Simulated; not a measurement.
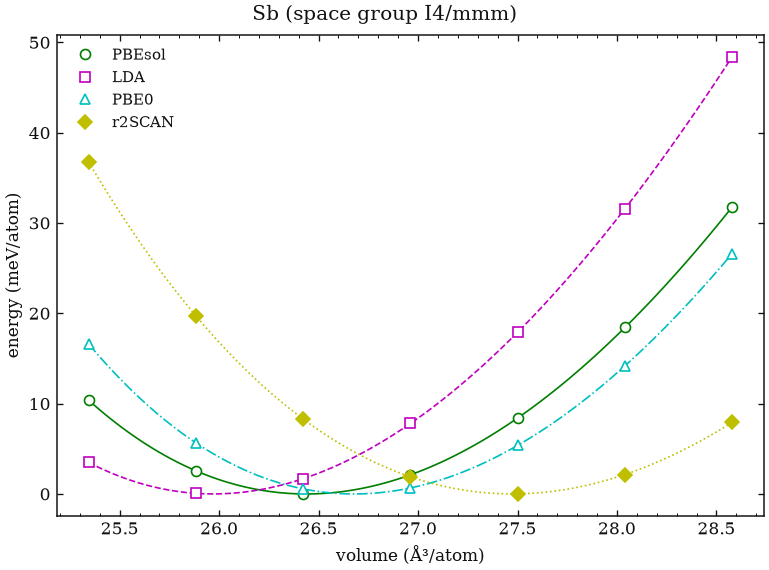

The picture above shows the energy against volume, with one curve for each functional, for Sb (space group I4/mmm).

Calculation: plane-wave DFT, no spin polarisation; energies at scaled volumes of the given cell, shape and fractions fixed, counted from the fit's minimum, third-order Birch-Murnaghan fit. All runs: no spin polarisation.

occupations Fermi–Dirac; smearing width 0.05 eV; potentials built-in PAW.

Settings that differ: PBEsol: density cutoff 1680 eV, wave cutoff 420 eV, k mesh 12×12×12; LDA: density cutoff 1680 eV, wave cutoff 420 eV, k mesh 12×12×12; PBE0: density cutoff 1680 eV, wave cutoff 420 eV, k mesh 6×6×6; r2SCAN: density cutoff 2000 eV, wave cutoff 500 eV, k mesh 12×12×12.

The numbers behind the figure:

PBEsol:
```csv
volume (Å³/atom),energy (meV/atom)
25.34,10.38
25.88,2.56
26.42,0.00
26.96,2.12
27.50,8.41
28.04,18.43
28.58,31.77
```

LDA:
```csv
volume (Å³/atom),energy (meV/atom)
25.34,3.49
25.88,0.06
26.42,1.69
26.96,7.80
27.50,17.92
28.04,31.59
28.58,48.42
```

PBE0:
```csv
volume (Å³/atom),energy (meV/atom)
25.34,16.60
25.88,5.67
26.42,0.56
26.96,0.65
27.50,5.37
28.04,14.20
28.58,26.61
```

r2SCAN:
```csv
volume (Å³/atom),energy (meV/atom)
25.34,36.74
25.88,19.71
26.42,8.29
26.96,1.90
27.50,0.01
28.04,2.15
28.58,7.92
```

Keep in mind: coarse k mesh (PBE0); shape and atomic fractions are frozen while scaling, which makes layered, chain and framework solids too stiff.

Time and hardware: 32 timed runs behind this took 1.1 to 73 s of wall time each (median 2.5 s), on 2 threads of Intel Xeon Platinum 8488C (Sapphire Rapids). Among them: PBEsol single point (7 runs), 1.1 to 1.6 s each; r2SCAN single point (7 runs), 2.5 to 4.1 s each; LDA equation of state, 11 s; PBE0 equation of state, 73 s. The times give a sense of scale, and aren't a controlled comparison. The hosts were shared with other jobs. The program was a development build.
